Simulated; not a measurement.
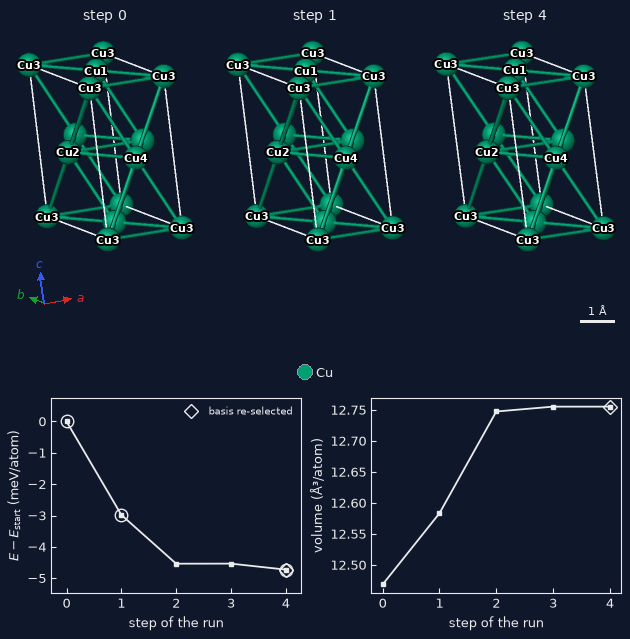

Frames of a relaxation of solid Cu (set up in R-3m), marked on the history of the run. Style: ball-and-stick. Shown: the reduced cell, slightly off an axis. Lengths and directions refer to the drawn axes.

Case: film's bulk on the substrate's plane, third vector and atoms relaxed.

Level of theory: DFT PBE, scalar-relativistic, plane waves, PAW. Settings: plane-wave cutoff 420 eV; k-point mesh 9 × 9 × 17; occupations gaussian; smearing width 0.1 eV; no spin polarisation; cell relaxed at fixed a, b, gamma; force threshold 0.01 eV/Å; at most 50 steps.

**What happens along the run?**

No atom moves by more than 0.005 Å relative to the cell. The volume changes by +2.3 %, with a 2.512 → 2.551 Å (+1.5 %), b = c 4.577 → 4.593 Å (+0.4 %), α 72.5° → 72.2°, β 85.0° → 85.9°, γ 85.0° → 85.9°. Some distances before and after: Cu1–Cu1 2.512 → 2.551 Å. The space group, which depends on the tolerance, stays R-3m (No. 166). Over 3 accepted moves (4 points after the start) the energy falls by 4.7 meV per atom. All forces vanish by symmetry, so only the cell relaxes. Pressure: −3.68 GPa at the start and −6.77 GPa at the end. The SCF was repeated once at an unchanged geometry on a basis and grid sized afresh for the cell, which shifted the energy by 0.2 meV per atom at most. Cost: 41 s on 4 threads of Intel(R) Xeon(R) 6975P-C (Granite Rapids), with other jobs on the host, peak memory 0.96 GiB. Energy changes below include the shifts from bases selected anew. From step 0 to 1: volume +0.9 %, energy −3.0 meV per atom. From step 1 to 4: volume +1.4 %, energy −1.7 meV per atom.
